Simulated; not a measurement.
# Energy of ZnS along an even scaling of the cell

System: ZnS (2 atoms in the cell).
Method: Kohn-Sham DFT of a periodic cell, HSE03, built-in PAW, no spin polarisation.

The 5 runs differ only in the geometry, by an even scaling of the cell at fixed fractional positions. The structure derives from an entry of the Crystallography Open Database.

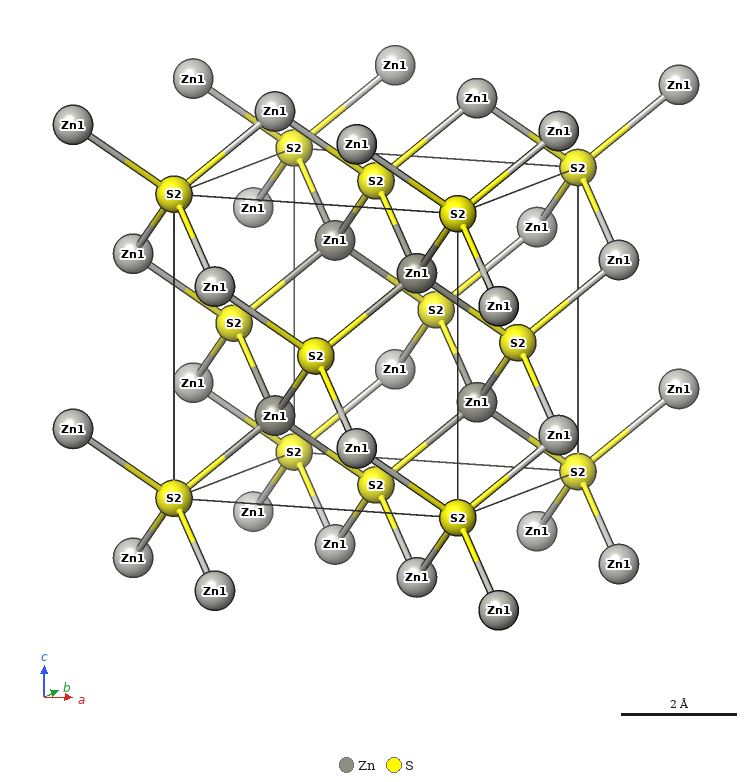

Figure 1. The structure of run 3 (ball-and-stick view of the cell 4 times as large as that of the calculation, set on its symmetry axes, seen slightly off an axis; neighbours outside the cell are drawn fainter; atoms are numbered from 1 in the order of the input).

## Input of run 3
```yaml
crystal:
  lattice:
    - [0.0, 2.6838652254, 2.6838652254]
    - [2.6838652254, 0.0, 2.6838652254]
    - [2.6838652254, 2.6838652254, 0.0]
  atoms:
    - { symbol: Zn, position: [0.75, 0.75, 0.75] }
    - { symbol: S, position: [0.0, 0.0, 0.0] }
hamiltonian:
  xc: { exchange: pbe, correlation: pbe, exx: { coeff: 0.25, omega: 0.3 } }
  pseudopotentials: { kind: paw }
kpoints:
  mp_grid: { grid: [5, 5, 5] }
scf:
  occupations: { method: fermi_dirac, width: 0.05 }
output:
  forces: true
  stress: true
  eigenvalues: true
```

Command:
```bash
dft run input.yaml --threads 2 --pin off --max-ram 5632MiB --backend cpu --events-out ev --progress --plain --runs-dir out
```

Lattice vectors (Å) and fractional positions of run 3:
```
   0.000000    2.683865    2.683865
   2.683865    0.000000    2.683865
   2.683865    2.683865    0.000000
Zn  0.750000  0.750000  0.750000
S   0.000000  0.000000  0.000000
```

Run 4 differs from it as follows:
```diff
-    - [0.0, 2.6838652254, 2.6838652254]
-    - [2.6838652254, 0.0, 2.6838652254]
-    - [2.6838652254, 2.6838652254, 0.0]
+    - [0.0, 2.7198945612, 2.7198945612]
+    - [2.7198945612, 0.0, 2.7198945612]
+    - [2.7198945612, 2.7198945612, 0.0]
```

## Results, with one run withheld

| run | volume per atom (Å³) | free energy per atom, from the lowest run given (meV) | pressure (GPa) | gap on the mesh (eV) |
| --- | --- | --- | --- | --- |
| 1 | 18.543 | 26.21 | 6.72 | 3.43 |
| 2 | 18.938 | 12.25 | 4.66 | 3.33 |
| 3 | 19.332 | 3.13 | 2.80 | 3.23 |
| 4 | 20.121 | ? | ? | ? |
| 5 | 20.516 | 0.00 | −1.72 | 2.95 |

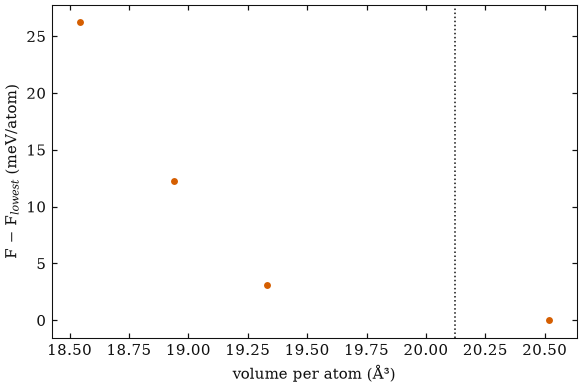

Figure 2. Free energy per atom of the runs given; the dotted line marks run 4.

Estimate the energy of run 4 from the others.

A quadratic polynomial in V^(−2/3) (the Birch–Murnaghan form), fitted to the 4 runs given, misses them by at most 0.01 meV per atom. With x = V^(−2/3) − 0.13894 Å⁻², it reads F = 3.5334 + 3791.3 x + 5.7219e+05 x² (meV per atom). At run 4 it gives −2.63 meV per atom, and the run itself gives −2.57. The slope of the fit gives a pressure −dF/dV of −0.37 GPa there, and the run prints −0.37 GPa. The fit has its minimum at 20.021 Å³ per atom, where V d²F/dV² gives 74.9 GPa: the bulk modulus at this level, since symmetry fixes the shape and the positions. The gap on the mesh goes, without turning, from 3.43 eV in run 1 to 2.95 eV in run 5; run 4 has 3.04 eV. These are gaps of this functional on this mesh, which can miss the band edges; they aren't the measured gap.

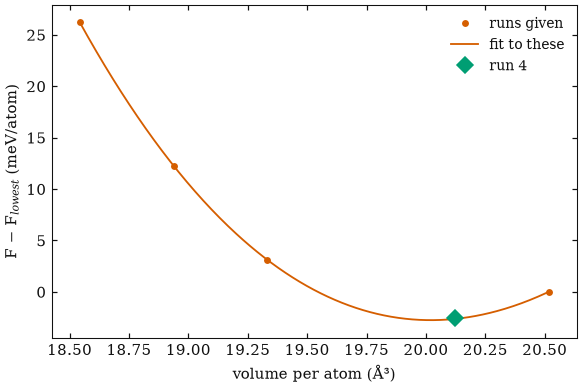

Figure 3. The fit and the withheld run.

## Output, shortened to warnings, some set-up lines, iterations and results (run 4)
```
Warning: output.stress: scf.convergence.dr2_threshold = 1e-7 eV (the SCF's general default) is looser than the 2e-10 eV advised for a printed stress (1e-10 eV for each atom of the cell: 2). What an SCF threshold leaves in a stress goes as its square root, and in the free energy as the threshold itself, and one threshold admits the most on a small cell: of the crystals measured, under no hybrid …
Warning: output.stress: scf.exx.energy_threshold = 1e-6 eV is looser than the 2e-8 eV advised for a stress under a hybrid functional (1e-8 eV for each atom of the cell: 2). Every SCF of the exchange loop can meet its threshold on dr2 while the loop round them stops early: no threshold on dr2 bounds what that leaves in the stress. Set scf.exx.energy_threshold to 2e-8 eV or tighter. The threshold …
Basis set: ecut = 420 eV, 749 PW (Γ), exchange–correlation on 54×54×54 points (8 copies of the dense FFT grid, shifted against one another)
Symmetry: 24 space group operations
k-points: 10 of 125 (time reversal used)
Initial density: superposition of atomic densities (neutral atoms: chi_scale 0, normalization atom), corrected by the library's trained network
[...]
SCF iter   1: F=—  HF=-4222.723976 eV  |F-HF|=—  |Δ(HF+E_count)|=         —  Δρ=1.59e-3  dr2=9.35e-4  ethr=1.77e-3  ⟨swp⟩=10.0  Hψ=676  notcnv=0
SCF iter   2: F=—  HF=-4222.723815 eV  |F-HF|=—  |Δ(HF+E_count)|=   1.61e-4  Δρ=1.31e-3  dr2=4.51e-4  ethr=5.20e-6  ⟨swp⟩=4.3  Hψ=436  notcnv=0
SCF iter   3: F=-4222.723658 eV  HF=-4222.723626 eV  |F-HF|=3.17e-5  |Δ(HF+E_count)|=   1.88e-4  Δρ=1.67e-4  dr2=4.42e-6  ethr=2.08e-8  ⟨swp⟩=3.3  Hψ=578  notcnv=0
SCF 1 stopped early in 3 iterations: F = -4222.723658 eV  dr2 = 4.42e-6
SCF iter   1: F=—  HF=-4223.373609 eV  |F-HF|=—  |Δ(HF+E_count)|=         —  Δρ=2.17e-2  dr2=9.96e-2  ethr=2.46e-7  ⟨swp⟩=7.8  Hψ=769  notcnv=0
[... 8 lines ...]
SCF iter   1: F=—  HF=-4223.346628 eV  |F-HF|=—  |Δ(HF+E_count)|=         —  Δρ=1.14e-4  dr2=3.50e-6  ethr=9.54e-7  ⟨swp⟩=3.1  Hψ=284  notcnv=0
SCF iter   2: F=—  HF=-4223.346628 eV  |F-HF|=—  |Δ(HF+E_count)|=   5.57e-7  Δρ=1.42e-5  dr2=1.57e-7  ethr=1.70e-8  ⟨swp⟩=3.3  Hψ=304  notcnv=0
SCF iter   3: F=—  HF=-4223.346629 eV  |F-HF|=—  |Δ(HF+E_count)|=   9.19e-7  Δρ=1.94e-5  dr2=7.90e-8  ethr=1.88e-10  ⟨swp⟩=4.4  Hψ=444  notcnv=0
SCF iter   4: F=-4223.346629 eV  HF=-4223.346629 eV  |F-HF|=4.69e-10  |Δ(HF+E_count)|=   4.10e-8  Δρ=1.15e-6  dr2=2.42e-9  ethr=1.88e-10  ⟨swp⟩=4.0  Hψ=347  notcnv=0
SCF 3 converged in 4 iterations: F = -4223.346629 eV  dr2 = 2.42e-9
  Residual-converged pass: ⟨swp⟩=3.0  Hψ=236  notcnv=0  max |occ|·‖R‖ = 2.3e-6 eV (tolerance 2.4e-6 eV)  dr2=2.44e-9  dr2_onsite=3.66e-10  max |Δocc| = 2.5e-21
hybrid outer 2: dexx = +8.728e-7 eV, tail = 1.51e-8 eV, Δε = 3.05e-3 eV (about 7.51e-5 eV left of the loop's levels)
hybrid SCF converged: 2 outer / 12 inner (+3 warm-up), last move |dexx| = 8.73e-7 eV, tail = 1.51e-8 eV
Stability not checked: this state was not tested for a lower state beside it, because the functional holds exact exchange (a hybrid, or Hartree-Fock), whose exchange loop this test does not read (fock_operator; see scf.lower_state_search)
Free energy (F): -4223.346629 eV
Frozen-core exchange: fock
Harris-Foulkes:  -4223.346629 eV  (|F-HF|=4.69e-10)
Internal energy: -4223.346629 eV  (E = F + TS)
E sigma→0 (E₀):  -4223.346629 eV
Fermi energy:    6.471050 eV
--- Per-component energies (eV) ---
  E_band       = -27.335600
  E_kinetic    = 237.329779
  E_local      = -2063.948552  (includes V_loc(G=0)·N_el)
  E_nonlocal   = 647.460240
  E_hartree    = 867.504579
  E_xc         = -189.298673
  E_vxc        = -113.182397  (∫ρ·V_xc dr)
  E_exx        = -50.052876  (= α·E_x^exact, valence–valence)
  E_paw        = -2427.725358  (= ΣΔE_a)
  E_vpaw       = -369.897760  (= ΣTr[D̂ρ^β])
  E_aug_tail   = -0.000355  (compensation charges beyond the density's cutoff)
  E_ewald      = -1245.133139
  E_core_change = 0.517725  (= ΣΔE_core)
  E_smearing   = -0.000000  (= −TS)
  E_closure    = 0.000000  (closes the sum)
  Σ components = -4223.346629   (vs F -4223.346629, Δ=-9.09e-13)
--- Forces (eV/Å), atoms counted from 1 ---
  atom   1  Zn     0.00000000    -0.00000000    -0.00000000
  atom   2  S     -0.00000000     0.00000000     0.00000000
  max |Σ_I F_I| component: 5.55e-17 eV/Å
--- Stress (GPa, compression-positive) ---
       -0.369058       0.000000      -0.000000
       -0.000000      -0.369058       0.000000
       -0.000000       0.000000      -0.369058
  P = ⅓ Tr σ = -0.3691 GPa (-3.691 kbar)
```

The program warns: the exchange loop's threshold is looser than advised for the stress; the SCF threshold is looser than advised for the printed stress.

Cost: 5 timed runs behind this (HSE03 single point; inputs of 2 atoms) took 8.7 to 9.9 s of wall time each (median 8.8 s), on 2 threads of Arm Neoverse V2. The hosts were shared with other jobs. The program was a development build.
